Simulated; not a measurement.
**SnS: density, localisation and related maps**

Input

```
crystal:
  lattice:
    - [0.0, 3.3105107082, 3.2535731776]
    - [3.3105107082, 0.0, 3.2535731776]
    - [3.3105107082, 3.3105107082, 0.0]
  atoms:
    - { symbol: Sn, position: [0.0, 0.0, 0.0] }
    - { symbol: S, position: [0.75, 0.75, 0.75] }
basis:
  ecutwfc: 420
kpoints:
  mp_grid: { grid: [10, 10, 10] }
hamiltonian:
  xc: pbe
  dispersion: d3bj
scf:
  occupations: { method: gaussian, width: 0.03 }
output:
  forces: true
  stress: true
  eigenvalues: true
  write_density: true
  write_potential: true
  elf: true
  volumetric_format: npy
```

Launched as:

```sh
dft run input.yaml --threads 1 --pin off --max-ram 2560MiB --backend cpu --events-out ev --progress --plain --runs-dir out
```

Below, planes, directions and counts refer to the conventional cell (a = 4.68 Å, b = 4.68 Å, c = 6.51 Å, α = 90.00°, β = 90.00°, γ = 90.00°).

Space group I-4m2; a structure from a database of computed crystals, not necessarily the ambient phase; changed on purpose from its base cell (strain +0.0175 x Voigt [1, 1, 0, 0, 0, 0], atoms carried along).

All numbers below come from DFT PBE+D3(BJ), scalar-relativistic, plane waves, PAW.

In a PAW calculation such maps are meaningful between the atoms, not at the nuclei.

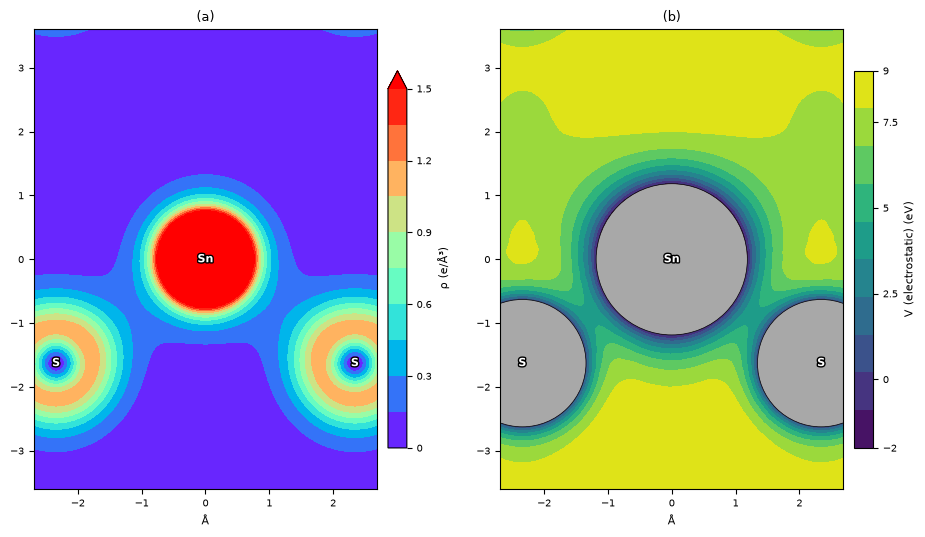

Figure 1. (a) valence electron density; (b) electrostatic potential energy of an electron on the (100) plane of the conventional cell. Grey discs cover the atomic cores in the potential map.

Question: Describe what can be read from this map.

Answer:
- The plane passes through Sn and S nuclei.
- Sn–S (2.85 Å): the density is about 0.27 e/Å³ at the midpoint.
- Between the atoms the lowest density in this plane is 0.005 e/Å³.
- Outside the cores the potential energy rises away from the atoms and is highest about 2.8 Å from the nearest atoms; its zero is arbitrary.

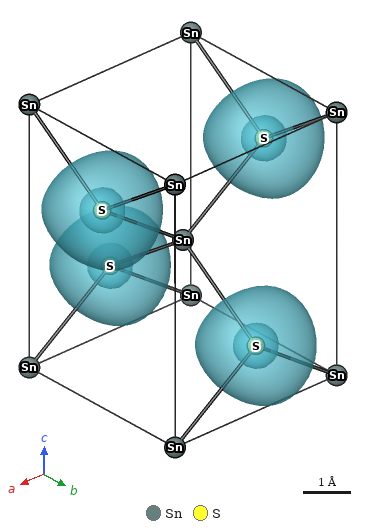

Figure 2. Isosurface of the ELF at 0.65 (cyan), seen at an oblique angle. Core shells and regions of very low density are left out. Sticks mark near contacts.

Question: Describe the localisation domains.

Answer: The surface consists of two regions wrapped around S (the valence shell of each), counted in one cell of 4 atoms. Any copies at cell faces, edges or corners count once. Profiles from the grid: Sn–S (2.85 Å): the ELF peaks at about 0.85 in the valence shell of S, 0.8 Å from its nucleus, and drops to about 0.30 between the two atoms.

The PBE+D3(BJ) single point behind this (2 atoms in its input) took 13 s (wall time) on one thread of Intel Xeon Platinum 8175M (Skylake/Cascade Lake), with a peak memory of 0.48 GiB. The host was shared, and the program was a development build.
